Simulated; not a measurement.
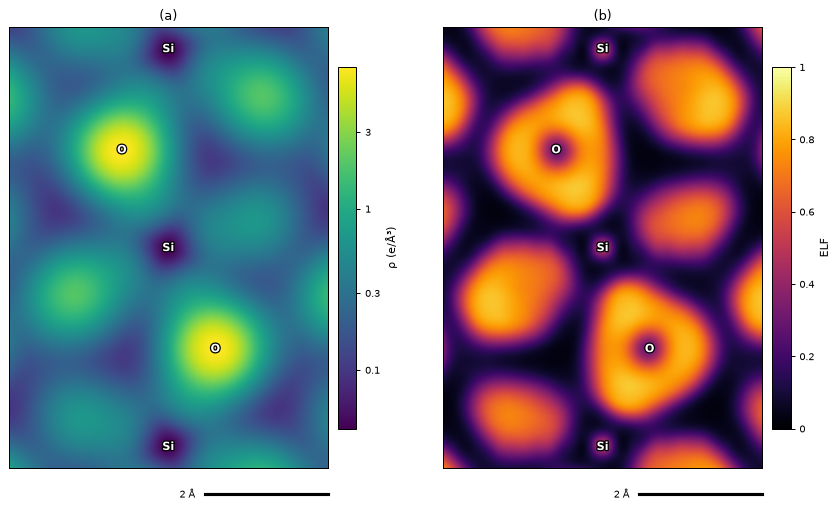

SiO2. (a) valence pseudo-density; (b) ELF on the (11̄0) plane of the conventional cell.

Space group Pbcn; a cell that goes back to a database of computed crystals (as listed there, or changed since), not necessarily the ambient phase.

Level of theory: DFT r2SCAN, scalar-relativistic, plane waves, PAW.

In a PAW calculation such maps are meaningful between the atoms, not at the nuclei.

Q: Read the bonding off the picture.

A: Atoms in the plane: Si and O.
Atoms just off the plane (O, 0.6 Å away) can leave unmarked features too.
Si–O (1.77 Å): ρ at the midpoint is about 0.94 e/Å³; the ELF peaks at about 0.85 between the atoms.
Si–O (1.82 Å): ρ is about 0.85 e/Å³ halfway; the ELF peaks at about 0.85 between the atoms.
Between the atoms the lowest density in this plane is 0.1 e/Å³.

Run time: the r2SCAN single point behind this (12 atoms in its input) took 16 s of wall time on 2 threads of Intel Xeon Platinum 8488C (Sapphire Rapids), with a peak memory of 0.67 GiB. The host was shared with other jobs. The program was a development build.
